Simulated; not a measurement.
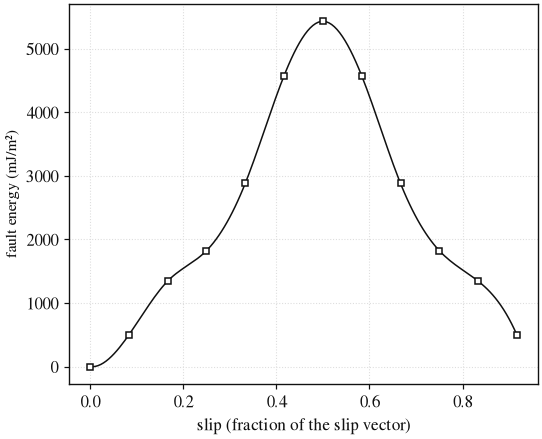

Plotted: fault energy against slip for W, space group Im-3m (No. 229).

Starting cell:
```yaml
crystal:
  lattice:
    - [-1.57718, 1.57718, -1.57718]
    - [-1.57718, -1.57718, 1.57718]
    - [0.00000, 6.30872, 6.30872]
  atoms:
    - { symbol: W, position: [0.00000, 0.00000, 0.87500] }
    - { symbol: W, position: [0.50000, 0.50000, 0.12500] }
    - { symbol: W, position: [0.00000, 0.00000, 0.37500] }
    - { symbol: W, position: [0.50000, 0.50000, 0.62500] }
```

How it was computed, with an electronic-structure code: rigid slide of a crystal across a plane by tilting cell vector c, one fault a cell, unrelaxed, by plane-wave density functional theory with PAW datasets, free energies less that of the undisturbed cell; scalar-relativistic. Level: PBEsol, no spin polarisation.

- wave cutoff: 420 eV
- k mesh: 23×23×7
- occupations: Gaussian
- smearing width: 0.15 eV
- k shift: (0, 0, 0) (mesh steps)
- start: relaxed
- height of the cut: 0 (fraction of cell vector c)
- slip vector: (1, -1) (multiples of cell vectors a and b)

The points at slip 0.5833, 0.6667, 0.75, 0.8333 and 0.9167 follow from computed ones by symmetry.

How high is the barrier to slip, and is there a metastable fault?

Answer. The highest fault energy among the points, a lower bound to the barrier to rigid slip along this vector, is 5430 mJ/m² at slip 0.5; no local minimum, hence no metastable fault, shows among the points.

What does the calculation give for the spacing at cut?

Answer. 2.23 Å.

Note: atoms far too close at some points of the scan.

Cost: 7 of the runs behind this (PBEsol single point; inputs of 4 atoms) needed 24 to 52 s of wall time each (median 41 s), on 2 threads of Arm Neoverse V1. Launch command: `dft run input.yaml --threads 2 --pin off --max-ram 5120MiB --backend cpu --events-out ev --progress --plain --runs-dir out`. The hosts were shared with other jobs. The program was a development build.
